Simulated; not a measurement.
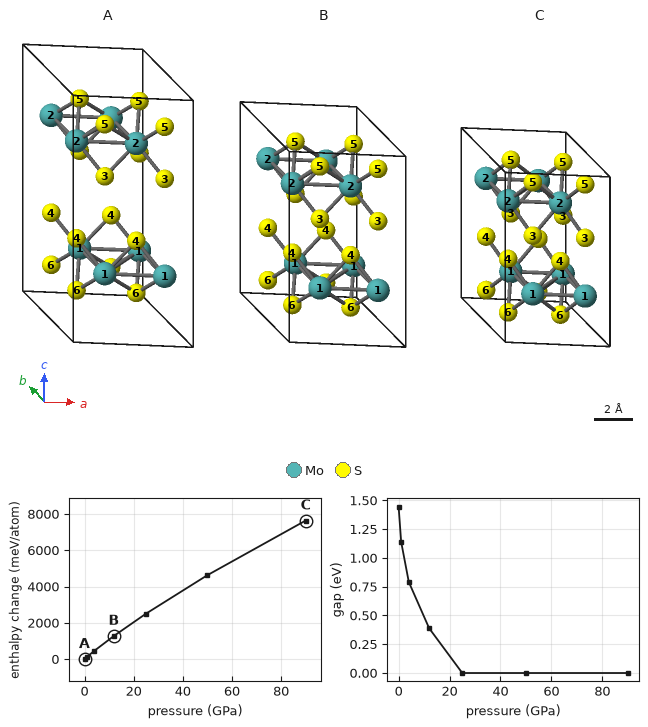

Members of a series of calculations on crystalline MoS2 (set up in P6_3/mmc), marked on the first curve. Style: ball-and-stick. Shown: the cell of the calculation, repeated to show the pattern, from a free direction.

Level of theory: DFT PBE, scalar-relativistic, plane waves, PAW. (plane-wave cutoff 420 eV; occupations gaussian; no spin polarisation) The k-mesh is chosen for each cell (12×12×2, 12×12×4). Smearing widths differ between the runs.

Q: Describe the series.

A: The structure is relaxed at several pressures. A (pressure 0.0 GPa): enthalpy change 0.0 meV/atom, volume 21.68 Å³ per atom, gap 1.45 eV. B (pressure 12.0 GPa): enthalpy change 1283 meV/atom, volume 15.80 Å³ per atom, gap 0.39 eV. C (pressure 90.0 GPa): enthalpy change 7639 meV/atom, volume 11.38 Å³ per atom, gap 0.00 eV. The rest compares A with C. The drawn cell changes as follows: a = b 6.370 → 5.566 Å (−12.6 %), c 14.808 → 10.185 Å (−31.2 %); the volume changes by −47.5 %. Some distances before and after: Mo–Mo 3.185 → 2.783 Å, Mo–S 2.413 → 2.270 Å.

Limits of the set-up: without a dispersion correction the spacing of layers or molecules that only dispersion holds together is unreliable.

Time and hardware: 7 of the runs behind this (inputs of 6 atoms) took 21 to 40 s of wall time each (median 29 s), on one thread of Intel Xeon 6975P-C (Granite Rapids) or Intel Xeon Platinum 8259CL (Skylake/Cascade Lake). For example: PBE cell relaxation, 21 s. The hosts were shared with other jobs. The program was a development build.
